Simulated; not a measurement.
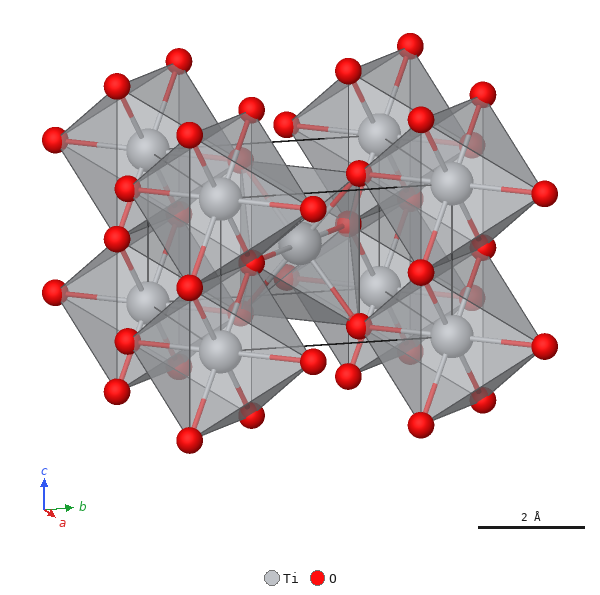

Fig. 1: The structure as given in the input (polyhedral view of the cell of the calculation, seen slightly off an axis; polyhedra are completed across the faces of the cell).

# TiO$_{2}$: single-point calculation

The run: single-point calculation of TiO$_{2}$ (6 atoms in the cell). Method and program: DFT PBE, scalar-relativistic, plane waves, PAW, no spin polarisation.

The structure derives from an entry of the Crystallography Open Database. Figures and captions count atoms from 1; the log counts them from 0 in places.

The program's output
```
Engine: dft, x86_64-unknown-linux-gnu
Pseudopotentials: kind: paw
Pseudopotential: Ti, paw, valence charge 12, recommended cutoff 420 eV (normal), Ti.paw
Pseudopotential: O, paw, valence charge 6, recommended cutoff 420 eV (normal), O.paw
Functional definition: PBE
  parameter kappa = 0.804
  parameter beta = 0.06672455060314922
  exchange = pbe_x(kappa = kappa, mu = beta*pi^2/3)
  correlation = pbe_c(beta = beta)
Crystal: 6 atoms, lattice volume = 62.367 Å³
Basis set: ecut = 420 eV, 1217 PW (Γ), exchange–correlation on 64×64×40 points (8 copies of the dense FFT grid, shifted against one another)
Bands: 30, of which v1, the nominal top of the filled ones, is band 24 counted from 1 (23 counted from 0)
Symmetry: 16 space group operations
Space group: P42/mnm (ITA 136), of the structure as read, at distance tolerance 4.0e-5 Å
k-points: 24 of 96
Non-local potential: Ti, projectors of the file, l = 0: 3, l = 1: 2, l = 2: 3, l = 3: 1
Non-local potential: O, projectors of the file, l = 0: 2, l = 1: 2, l = 2: 1
PAW form: soft (Blöchl's): semilocal exchange-correlation on the pseudo side does not see the compensation charge
PAW one-centre angular grid: Ti, 590 points (default); XC on 64 Gauss nodes
PAW one-centre angular grid: O, 110 points (default); XC on 64 Gauss nodes
Initial density: superposition of atomic densities (neutral atoms: chi_scale 0, normalization atom), corrected by the library's trained network
Initial wavefunctions: pseudopotential atomic-orbital guess
Functional: x = pbe(κ = 0.804, μ = 0.2195149727645171), c = pbe(β = 0.06672455060314922)
SCF iter   1: F=—  HF=-7277.277537 eV  |F-HF|=—  |Δ(HF+E_count)|=         —  Δρ=2.13e-3  dr2=1.66e-3  ethr=1.77e-3  ⟨swp⟩=4.7  Hψ=2852  notcnv=0
preconditioner: auto → Resta (q_TF=auto, 2.612 Å⁻¹)  ε∞=9.0  [insulator: Δε(μ)=1.877 eV  Ē_g=9.430 eV  σ=0.100 eV  W_gap=1.00  n_scr=18 (ndim 8)  ℏωp=26.6 eV  f_vac=0.017  D(μ)=0.00/eV (n_scr^D=0)  ε∞_Penn≈9.0]
SCF iter   2: F=—  HF=-7277.278278 eV  |F-HF|=—  |Δ(HF+E_count)|=   7.41e-4  Δρ=1.27e-3  dr2=5.10e-4  ethr=3.45e-6  ⟨swp⟩=2.5  Hψ=1378  notcnv=0
SCF iter   3: F=—  HF=-7277.278546 eV  |F-HF|=—  |Δ(HF+E_count)|=   2.68e-4  Δρ=6.34e-4  dr2=1.54e-4  ethr=1.06e-6  ⟨swp⟩=2.2  Hψ=1060  notcnv=0
SCF iter   4: F=—  HF=-7277.278689 eV  |F-HF|=—  |Δ(HF+E_count)|=   1.43e-4  Δρ=1.10e-4  dr2=6.94e-6  ethr=3.22e-7  ⟨swp⟩=2.2  Hψ=1052  notcnv=0
SCF iter   5: F=—  HF=-7277.278668 eV  |F-HF|=—  |Δ(HF+E_count)|=   2.13e-5  Δρ=3.25e-5  dr2=5.76e-7  ethr=1.45e-8  ⟨swp⟩=2.2  Hψ=1096  notcnv=0
SCF iter   6: F=-7277.278668 eV  HF=-7277.278668 eV  |F-HF|=8.01e-8  |Δ(HF+E_count)|=   1.38e-7  Δρ=1.18e-5  dr2=8.33e-8  ethr=2.08e-10  ⟨swp⟩=7.1  Hψ=2925  notcnv=0
SCF 1 converged in 6 iterations: F = -7277.278668 eV  dr2 = 8.33e-8
  greatest PAW one-centre occupation: 0.999 electrons in one spin orbital (limit 2), on the Ti atom at site 0 (counted from 0), in its partial waves of l = 0
```

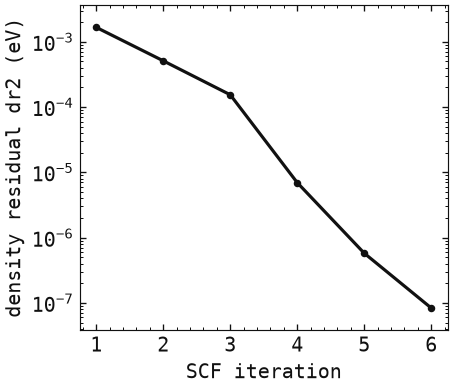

Fig. 2: Convergence of the self-consistent field: density residual dr2 against the SCF iteration. The residual falls at every step.

```
SCF converged after 6 iterations
Free energy (F): -7277.278668 eV
Harris-Foulkes:  -7277.278668 eV  (|F-HF|=8.01e-8)
Internal energy: -7277.278668 eV  (E = F + TS)
E sigma→0 (E₀):  -7277.278668 eV
Fermi energy:    10.097110 eV
--- Per-component energies (eV) ---
  E_band       = -390.221021
  E_kinetic    = 1247.537034
  E_local      = -3084.272238  (includes V_loc(G=0)·N_el)
  E_nonlocal   = 196.446288
  E_hartree    = 1175.039011
  E_xc         = -492.945681
  E_vxc        = -624.333984  (∫ρ·V_xc dr)
  E_paw        = -2721.998352  (= ΣΔE_a)
  E_vpaw       = -475.681000  (= ΣTr[D̂ρ^β])
  E_aug_tail   = 0.010094  (compensation charges beyond the density's cutoff)
  E_ewald      = -3597.094824
  E_smearing   = -0.000000  (= −TS)
  E_closure    = 0.000000  (closes the sum)
  Σ components = -7277.278668   (vs F -7277.278668, Δ=0.00e0)
--- Forces (eV/Å), atoms counted from 1 ---
  atom   1  Ti     0.00000000    -0.00000000     0.00000000
  atom   2  Ti     0.00000000     0.00000000     0.00000000
  atom   3  O     -0.06994862    -0.06994862     0.00000000
  atom   4  O      0.06994862    -0.06994862     0.00000000
  atom   5  O      0.06994862     0.06994862     0.00000000
  atom   6  O     -0.06994862     0.06994862     0.00000000
  max |Σ_I F_I| component: 1.39e-17 eV/Å
--- Stress (GPa, compression-positive) ---
        5.653000       0.000000       0.000000
        0.000000       5.653000       0.000000
        0.000000       0.000000       4.878781
  P = ⅓ Tr σ = 5.3949 GPa (53.949 kbar)
--- Band table (eV; the first three rows and the last of 24) ---
  k-point 0: bands = ["-47.7029", "-47.6856", "-24.0248", "-24.0248", "-23.8570", "-23.8570", "-23.8171", "-23.7820", "-9.0622", "-7.8925", "-7.1418", "-7.1418", "3.3834", "3.7947", "4.2344", "5.3161", "5.3161", "6.6052", "6.6052", "7.1723", "8.4507", "8.7092", "8.7092", "9.1486", "11.0457", "11.3540", "11.5786", "11.6682", "11.6682", "13.5600"]
  k-point 1: bands = ["-47.6915", "-47.6766", "-23.9947", "-23.9947", "-23.9312", "-23.9023", "-23.8522", "-23.8522", "-8.7801", "-7.7370", "-7.2743", "-7.2743", "3.7739", "4.0869", "4.5521", "5.0931", "5.0931", "6.4283", "7.0750", "7.0750", "7.4614", "8.1880", "8.1880", "8.9889", "11.4299", "11.5699", "11.6117", "12.0017", "12.0017", "13.5227"]
  k-point 2: bands = ["-47.6679", "-47.6592", "-24.1518", "-24.1367", "-23.9279", "-23.9279", "-23.8483", "-23.8483", "-8.1355", "-7.5370", "-7.5370", "-7.4931", "4.5782", "4.6350", "5.1301", "5.1301", "5.3824", "5.4581", "6.0680", "7.1246", "7.1246", "7.5845", "7.5845", "8.1705", "11.5177", "11.8932", "12.3147", "12.5865", "12.5865", "12.9164"]
  k-point 23: bands = ["-47.6531", "-47.6531", "-24.2539", "-24.2539", "-23.8810", "-23.8810", "-23.8634", "-23.8634", "-7.7596", "-7.7596", "-7.4716", "-7.4716", "4.4302", "4.4302", "4.5923", "4.5923", "5.6227", "5.6227", "6.4348", "6.4348", "7.8714", "7.8714", "8.4791", "8.4791", "11.7612", "11.7612", "12.3802", "12.3802", "12.3920", "12.3920"]
```

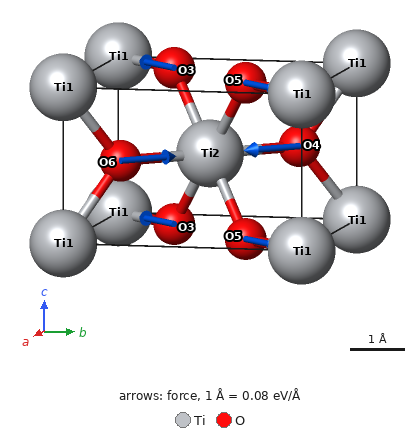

Fig. 3: Forces on the atoms as blue arrows (ball-and-stick view of the cell of the calculation, seen slightly off an axis; atoms are numbered from 1 in the order of the input). The largest act on all 4 O atoms (0.10 eV/Å). The geometry is not a stationary point of this energy.

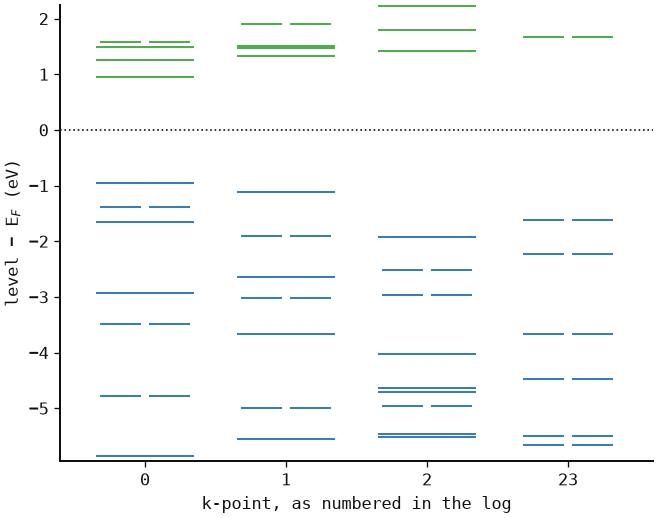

Fig. 4: Kohn–Sham levels near the Fermi level (dotted) at the few k-points that the log prints; levels within 0.02 eV of each other stand side by side. Among these points the highest filled and lowest empty levels are 1.90 eV apart, which is the gap on the mesh.

This output came from the following input.

Input
```yaml
crystal:
  lattice:
    - [4.5922, 0.0, 0.0]
    - [0.0, 4.5922, 0.0]
    - [0.0, 0.0, 2.9574]
  atoms:
    - { symbol: Ti, position: [0.0, 0.0, 0.0] }
    - { symbol: Ti, position: [0.5, 0.5, 0.5] }
    - { symbol: O, position: [0.30496, 0.30496, 0.0] }
    - { symbol: O, position: [0.19504, 0.80496, 0.5] }
    - { symbol: O, position: [0.69504, 0.69504, 0.0] }
    - { symbol: O, position: [0.80496, 0.19504, 0.5] }
basis:
  ecutwfc: 420
kpoints:
  mp_grid: { grid: [4, 4, 6] }
hamiltonian:
  xc: pbe
scf:
  occupations: { method: gaussian, width: 0.1 }
output:
  forces: true
  stress: true
  eigenvalues: true
```

Launch command:
```bash
dft run input.yaml --threads 8 --pin off --max-ram 22528MiB --backend cpu --events-out ev --progress --plain --runs-dir out
```

Results in brief

- outcome: converged
- space group (tolerance 0.01 Å): P4₂/mnm (136)
- electrons treated: 48
- free energy: −7277.2787 eV
- Fermi energy: 10.097 eV
- gap on the k-point mesh: 1.90 eV
- pressure: 5.39 GPa
- largest force (length of the vector): 0.099 eV/Å
- hardware: 8 threads of Intel Xeon @ 2.70GHz, 189 GiB of memory available, shared host
- wall time: 0.92 s (CPU time 3.8 s)
- peak memory: 0.44 GiB

Notes

The cell is under a pressure of 5.4 GPa at this level, so it is not at its volume of zero pressure.
